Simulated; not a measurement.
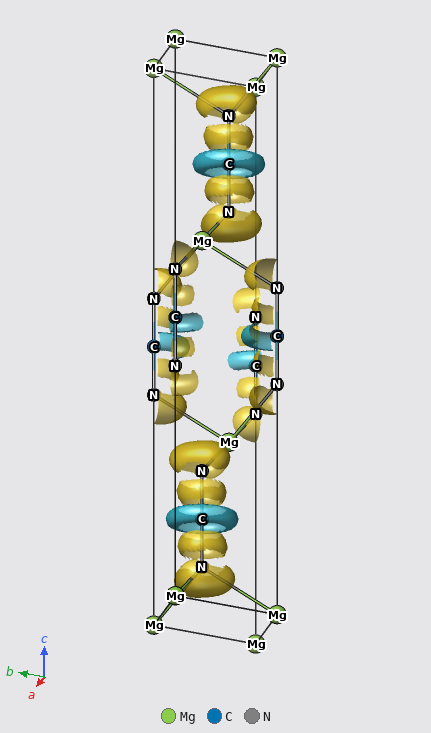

Figure. MgCN$_{2}$. Bonding charge density, ρ(crystal) − Σ ρ(neutral atoms): yellow surfaces at +0.1 and cyan ones at −0.1 e/Å³, in the conventional cell seen at an oblique angle (the regions close to the nuclei are left out). Cores are masked to 0.9 Å (Mg), 0.6 Å (C) and 0.6 Å (N).

Space group R-3m; not relaxed (largest force 0.4 eV/Å); the calculation finds a residual pressure of about 4 GPa at this fixed cell. The cell comes from a database of computed structures, not from a measurement.

Level of theory: DFT PBE, scalar-relativistic, plane waves, PAW.

In a PAW calculation such maps are meaningful between the atoms, not at the nuclei.

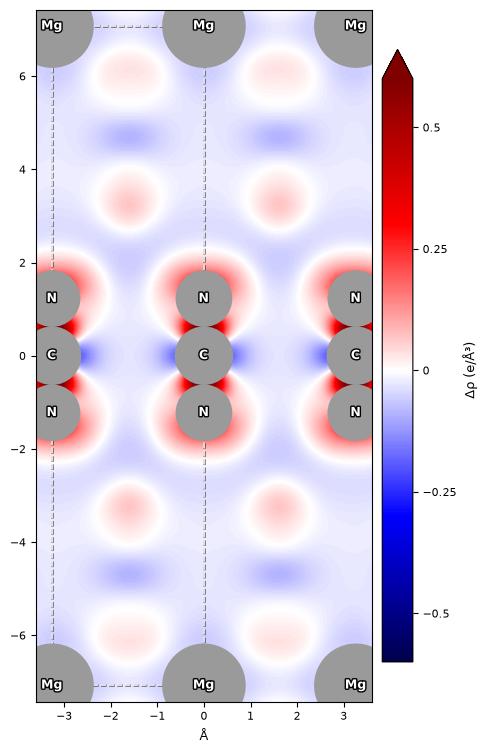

Second picture: a map on the (100) plane of the conventional cell, with grey discs over the atomic cores.

**Describe the bonding charge.**

C–N (1.23 Å): Δρ is +0.77 e/Å³ at the midpoint (inside or at the edge of a masked core, so read it with care).
- Mg–N (2.20 Å): Δρ is +0.04 e/Å³ at the midpoint (close to a masked core, so read it with care) (this contact isn't in the plane drawn).
- Mg–Mg (3.26 Å): Δρ is −0.03 e/Å³ at the midpoint.
- Over the whole cell, outside the masked cores, the largest gain lies in the shortest C–N contact, between the masked cores, and the largest loss lies at the edge of the masked core of C.
- The rearranged charge, half the integral of |Δρ|, is about 0.26 e an atom.

Run time: the run behind this (4 atoms in its input) took 49 s (wall time) on one thread of Intel Xeon Platinum 8488C (Sapphire Rapids). The command was `dft run input.yaml --threads 1 --pin off --max-ram 2560MiB --backend cpu --events-out ev --progress --plain --runs-dir out`. The host was shared, and the program was a development build.
